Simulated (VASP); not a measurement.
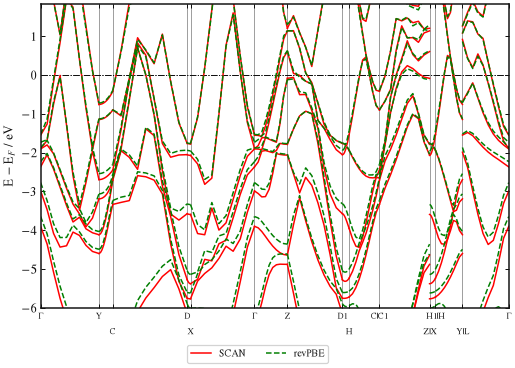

Band structures of Ge, space group Fmmm (No. 69), 4 atoms in the primitive cell (a = 5.87 Å, b = 5.75 Å, c = 3.90 Å, α = 72.06°, β = 68.71°, γ = 39.23°), by two methods on the same cell. Each is counted from its own Fermi level.

**What changes from one method to the other?**

Both give a metal. Levels within 1 eV of the Fermi level differ by 0.03 eV on average and by 0.12 eV at most (between Γ and Z). Filled levels 1 to 5 eV under it lie 0.12 eV higher on average in revPBE than in SCAN.

Settings. SCAN: VASP PAW PBE potentials, release 64 (Ge_d), no spin polarisation, no spin-orbit coupling, 5×5×5 k mesh, 520 eV cutoff, Fermi-Dirac smearing of 0.05 eV (VASP). revPBE: VASP PAW PBE potentials, release 64 (Ge_d), no spin polarisation, no spin-orbit coupling, 5×5×5 k mesh, 520 eV cutoff, Fermi-Dirac smearing of 0.05 eV (VASP).

In reduced coordinates of the cell that was run, Y is (0.5, 0, 0.5), C is (0.5, 0.108, 0.608), D is (0.029, 0.5, 0.529), X is (0, 0.5, 0.5), Z is (0.5, 0.5, 0), D1 is (0.971, 0.5, 0.471), H is (0.91, 0.41, 0.5), C1 is (0.5, 0.892, 0.392), H1 is (0.09, 0.59, 0.5) and L is (0.5, 0.5, 0.5). The PAW data sets were made with another functional. The k mesh is thin for a metal, so its Fermi level is uncertain by some hundredths of an eV. This isn't the form of Ge at room conditions, which is diamond.

Wall-clock times with 4 atoms in the input: revPBE band structure, 6.5 min; SCAN band structure, 36 min. They ran on one MPI rank of Intel Xeon Platinum 8559C (Emerald Rapids). Launch command: `mpirun -np 1 vasp_std > vasp.out`. This isn't a like-for-like benchmark. The hosts were shared with other jobs, which can slow a run.
